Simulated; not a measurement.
## Ga$_{2}$O$_{3}$: single-point calculation (part 2 of 2)

Ga$_{2}$O$_{3}$ (C2/m, 40 atoms in the cell); DFT PBE, scalar-relativistic, plane waves, PAW, no spin polarisation; cutoff 420 eV, 2×2×1 k-mesh, Gaussian smearing of 0.05 eV. The structure derives from an entry of the Crystallography Open Database.

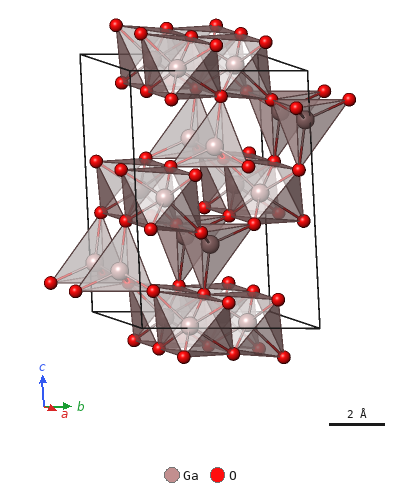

**Figure 1.** The input geometry (polyhedral view of the cell of the calculation, seen slightly off an axis; polyhedra are completed across the faces of the cell). An atom can appear more than once, as a periodic image.

What the program printed, continued
```
  k-point 0: bands = ["-10.7095", "-10.2951", "-9.8921", "-9.7119", "-9.5521", "-9.5324", "-9.5324", "-9.5203", "-9.3994", "-9.3747", "-9.3747", "-9.3688", "-9.2945", "-9.2945", "-9.2095", "-9.2095", "-9.0681", "-8.9485", "-8.9485", "-8.9324", "-8.9324", "-8.9247", "-8.9135", "-8.8092", "-4.7135", "-4.6933", "-4.6917", "-4.6900", "-4.6838", "-4.6782", "-4.6643", "-4.6243", "-4.6151", "-4.6147", "-4.5716", "-4.5716", "-4.5433", "-4.5433", "-4.5299", "-4.5299",
      "-4.5138", "-4.5138", "-4.5085", "-4.5085", "-4.4995", "-4.4919", "-4.4846", "-4.4845", "-4.4748", "-4.4638", "-4.4638", "-4.4461", "-4.4271", "-4.4271", "-4.4236", "-4.4190", "-4.4168", "-4.3978", "-4.3978", "-4.3801", "-4.3801", "-4.3441", "-4.3441", "-4.3314", "-4.3279", "-4.2877", "-4.2837", "-4.2767", "-4.2765", "-4.2737", "-4.2643", "-4.2643", "-4.2453", "-4.2357", "-4.2095", "-4.2094", "-4.2070", "-4.2070", "-4.2034", "-4.1971",
      "-4.1971", "-4.1954", "-4.1954", "-4.1944", "-4.1610", "-4.1610", "-4.1526", "-4.1478", "-4.1478", "-4.1473", "-4.1158", "-4.0616", "-3.9082", "-3.8639", "-3.8496", "-3.8496", "-3.7369", "-3.7369", "-3.6007", "-3.4865", "-3.4865", "-3.4720", "-3.4720", "-3.4191", "1.2233", "1.6080", "1.6080", "1.8413", "1.8413", "2.0592", "2.0592", "2.3085", "2.5383", "2.6247", "2.6247", "2.8183", "3.0205", "3.4565", "3.4565", "3.4824",
      "3.5729", "3.8406", "3.8406", "4.0618", "4.3164", "4.3164", "4.6098", "4.7020", "4.7280", "4.7280", "5.0493", "5.0493", "5.0594", "5.3030", "5.5226", "5.5226", "5.5449", "5.5677", "5.6591", "5.8134", "6.0252", "6.0653", "6.1322", "6.1322", "6.2625", "6.3410", "6.3481", "6.3481", "6.4089", "6.6016", "6.6431", "6.7102", "6.7102", "6.7708", "6.7708", "6.9930", "7.2713", "7.2835", "7.2835", "7.3571",
      "7.4356", "7.4356", "7.5322", "7.5565", "7.5589", "7.5589", "7.5736", "7.6033", "7.6307", "7.6404", "7.7565", "7.8672", "7.8672", "7.9477", "8.2115", "8.2233", "10.6614", "13.4520", "13.5830", "13.9701", "14.3918", "14.3918", "14.5193", "14.8131", "15.0012", "15.0318", "15.2606", "15.4578", "15.4578", "15.5887", "15.5887", "15.8939", "15.9451", "15.9451", "16.0517", "16.1578", "16.1578", "17.0059", "17.2967", "17.2967",
      "17.6578", "17.7386", "17.9744", "17.9744"]
  k-point 1: bands = ["-10.4469", "-10.4469", "-9.9554", "-9.9554", "-9.6415", "-9.6415", "-9.5697", "-9.4578", "-9.4175", "-9.3925", "-9.3016", "-9.2440", "-9.2384", "-9.1933", "-9.1740", "-9.1740", "-9.0139", "-9.0139", "-8.9793", "-8.9574", "-8.9207", "-8.9119", "-8.8472", "-8.8472", "-4.6952", "-4.6952", "-4.6898", "-4.6898", "-4.6794", "-4.6794", "-4.6275", "-4.6275", "-4.5784", "-4.5784", "-4.5777", "-4.5708", "-4.5616", "-4.5488", "-4.5440", "-4.5356",
      "-4.5356", "-4.5257", "-4.5240", "-4.5183", "-4.4993", "-4.4802", "-4.4802", "-4.4602", "-4.4595", "-4.4543", "-4.4543", "-4.4535", "-4.4478", "-4.4478", "-4.4237", "-4.4197", "-4.3984", "-4.3977", "-4.3870", "-4.3676", "-4.3629", "-4.3468", "-4.3284", "-4.3284", "-4.3049", "-4.3049", "-4.2986", "-4.2986", "-4.2980", "-4.2980", "-4.2655", "-4.2642", "-4.2642", "-4.2482", "-4.2424", "-4.2118", "-4.2078", "-4.2032", "-4.2032", "-4.2010",
      "-4.2010", "-4.1923", "-4.1821", "-4.1747", "-4.1730", "-4.1515", "-4.1507", "-4.1487", "-4.1487", "-4.1468", "-4.0758", "-4.0758", "-3.9633", "-3.9633", "-3.8632", "-3.8114", "-3.7972", "-3.7096", "-3.5741", "-3.5658", "-3.4033", "-3.4033", "-3.3995", "-3.3738", "1.3668", "1.4136", "1.4136", "1.6536", "1.8138", "2.0128", "2.0508", "2.4107", "2.4191", "2.4231", "2.4231", "2.5522", "3.2347", "3.2347", "3.2534", "3.5047",
      "3.6676", "4.0676", "4.4001", "4.5838", "4.6158", "4.6158", "4.6293", "4.8447", "5.0166", "5.0166", "5.0987", "5.1162", "5.2884", "5.2884", "5.2946", "5.2946", "5.3883", "5.5283", "5.8029", "5.9098", "5.9098", "5.9099", "6.0946", "6.2045", "6.2045", "6.3480", "6.3630", "6.3630", "6.4359", "6.4359", "6.7076", "6.7799", "6.7799", "6.9207", "6.9207", "6.9448", "6.9463", "6.9942", "7.1174", "7.1830",
      "7.2806", "7.2806", "7.4716", "7.4716", "7.4775", "7.4924", "7.5132", "7.5690", "7.5690", "7.5840", "7.6592", "7.6592", "7.7713", "8.1017", "8.1137", "8.1137", "12.3889", "12.3889", "13.9318", "14.0780", "14.0780", "14.3783", "14.3783", "14.7537", "14.7537", "14.7932", "15.1824", "15.2169", "15.4974", "15.7684", "16.1079", "16.1462", "16.1462", "16.3025", "16.3110", "16.5708", "16.5708", "16.7419", "16.8223", "17.3646",
      "17.4852", "17.5232", "17.5232", "17.9365"]
  k-point 2: bands = ["-10.2622", "-10.2622", "-9.9452", "-9.9452", "-9.6962", "-9.6962", "-9.4894", "-9.4894", "-9.4449", "-9.4449", "-9.3898", "-9.3898", "-9.2217", "-9.2217", "-9.1442", "-9.1442", "-9.1029", "-9.1029", "-8.9634", "-8.9634", "-8.9007", "-8.9007", "-8.8663", "-8.8663", "-4.6426", "-4.6426", "-4.6401", "-4.6401", "-4.6230", "-4.6230", "-4.6207", "-4.6207", "-4.5802", "-4.5802", "-4.5686", "-4.5686", "-4.5617", "-4.5617", "-4.5422", "-4.5422",
      "-4.5319", "-4.5319", "-4.5095", "-4.5095", "-4.5050", "-4.5050", "-4.4852", "-4.4852", "-4.4485", "-4.4485", "-4.4356", "-4.4356", "-4.4318", "-4.4318", "-4.4211", "-4.4211", "-4.4068", "-4.4068", "-4.4029", "-4.4029", "-4.3952", "-4.3952", "-4.3673", "-4.3673", "-4.3539", "-4.3539", "-4.3436", "-4.3436", "-4.3177", "-4.3177", "-4.2645", "-4.2645", "-4.2575", "-4.2575", "-4.2538", "-4.2538", "-4.2310", "-4.2310", "-4.2175", "-4.2175",
      "-4.2048", "-4.2048", "-4.1966", "-4.1966", "-4.1673", "-4.1673", "-4.1530", "-4.1530", "-4.0331", "-4.0331", "-3.9608", "-3.9608", "-3.9566", "-3.9566", "-3.9294", "-3.9294", "-3.7982", "-3.7982", "-3.6093", "-3.6093", "-3.5041", "-3.5041", "-3.4255", "-3.4255", "1.5103", "1.5103", "2.2507", "2.2507", "2.3542", "2.3542", "2.4981", "2.4981", "2.6817", "2.6817", "2.9267", "2.9267", "3.3369", "3.3369", "3.4236", "3.4236",
      "3.9929", "3.9929", "4.0999", "4.0999", "4.4538", "4.4538", "4.6827", "4.6827", "4.7291", "4.7291", "5.0246", "5.0246", "5.1054", "5.1054", "5.2426", "5.2426", "5.4262", "5.4262", "5.5371", "5.5371", "5.5653", "5.5653", "5.9176", "5.9176", "5.9829", "5.9829", "6.1519", "6.1519", "6.2120", "6.2120", "6.3035", "6.3035", "6.7070", "6.7070", "6.7093", "6.7093", "6.9327", "6.9327", "7.0578", "7.0578",
      "7.2132", "7.2132", "7.3100", "7.3100", "7.4896", "7.4896", "7.5068", "7.5068", "7.6098", "7.6098", "7.7001", "7.7001", "8.1014", "8.1014", "8.1071", "8.1071", "13.0762", "13.0762", "14.3804", "14.3804", "14.6389", "14.6389", "14.7696", "14.7696", "15.1633", "15.1633", "15.3708", "15.3708", "15.8827", "15.8827", "16.3405", "16.3405", "16.8832", "16.8832", "16.8925", "16.8925", "17.0510", "17.0510", "17.6995", "17.6995",
      "17.9231", "17.9231", "18.4695", "18.4695"]
  k-point 3: bands = ["-10.1469", "-10.1469", "-9.9995", "-9.9995", "-9.7026", "-9.7026", "-9.6534", "-9.6534", "-9.4794", "-9.4794", "-9.4096", "-9.4096", "-9.1424", "-9.1424", "-9.1156", "-9.1156", "-9.0501", "-9.0501", "-8.9529", "-8.9529", "-8.8934", "-8.8934", "-8.8824", "-8.8824", "-4.6463", "-4.6463", "-4.6305", "-4.6305", "-4.6287", "-4.6287", "-4.6228", "-4.6228", "-4.5759", "-4.5759", "-4.5647", "-4.5647", "-4.5578", "-4.5578", "-4.5536", "-4.5536",
      "-4.5356", "-4.5356", "-4.5129", "-4.5129", "-4.5024", "-4.5024", "-4.5005", "-4.5005", "-4.4337", "-4.4337", "-4.4332", "-4.4332", "-4.4307", "-4.4307", "-4.4213", "-4.4213", "-4.4190", "-4.4190", "-4.4146", "-4.4146", "-4.3975", "-4.3975", "-4.3818", "-4.3818", "-4.3338", "-4.3338", "-4.3311", "-4.3311", "-4.2981", "-4.2981", "-4.2825", "-4.2825", "-4.2664", "-4.2664", "-4.2555", "-4.2555", "-4.2380", "-4.2380", "-4.2101", "-4.2101",
      "-4.1898", "-4.1898", "-4.1879", "-4.1879", "-4.1647", "-4.1647", "-4.1626", "-4.1626", "-4.1577", "-4.1577", "-3.9625", "-3.9625", "-3.8451", "-3.8451", "-3.8207", "-3.8207", "-3.7204", "-3.7204", "-3.6796", "-3.6796", "-3.5291", "-3.5291", "-3.4816", "-3.4816", "1.5460", "1.5460", "2.0073", "2.0073", "2.3228", "2.3228", "2.6475", "2.6475", "2.6743", "2.6743", "3.1187", "3.1187", "3.5915", "3.5915", "3.6297", "3.6297",
      "3.9511", "3.9511", "4.2106", "4.2106", "4.2114", "4.2114", "4.4410", "4.4410", "4.6353", "4.6353", "4.8066", "4.8066", "4.8341", "4.8341", "5.0217", "5.0217", "5.2758", "5.2758", "5.2935", "5.2935", "5.6408", "5.6408", "5.8874", "5.8874", "6.0101", "6.0101", "6.1929", "6.1929", "6.2880", "6.2880", "6.4771", "6.4771", "6.7920", "6.7920", "7.0310", "7.0310", "7.0590", "7.0590", "7.2252", "7.2252",
      "7.3397", "7.3397", "7.3813", "7.3813", "7.4696", "7.4696", "7.5190", "7.5190", "7.6514", "7.6514", "7.7588", "7.7588", "8.0390", "8.0390", "8.1099", "8.1099", "13.3422", "13.3422", "14.2065", "14.2065", "14.3838", "14.3838", "14.4288", "14.4288", "14.9238", "14.9238", "15.3227", "15.3227", "16.1431", "16.1431", "16.2423", "16.2423", "16.9390", "16.9390", "17.2325", "17.2325", "17.5698", "17.5698", "17.5742", "17.5742",
      "17.9970", "17.9970", "18.2275", "18.2275"]
```

Results in brief

- outcome: converged
- space group (tolerance 0.01 Å): C2/m (12)
- electrons treated: 352
- free energy: −74159.7236 eV
- Fermi energy: 9.442 eV
- gap on the k-point mesh: 2.44 eV
- largest force (length of the vector): 0.212 eV/Å
- hardware: 4 threads of Arm Neoverse N1, 98 GiB of memory available, shared host
- wall time: 12 s (CPU time 43 s)
- peak memory: 1.8 GiB

Remarks

The mesh needn't hold the band edges, so the true gap of this method can differ. The k-point mesh may be coarse for a cell of this size, so the results may not be converged.
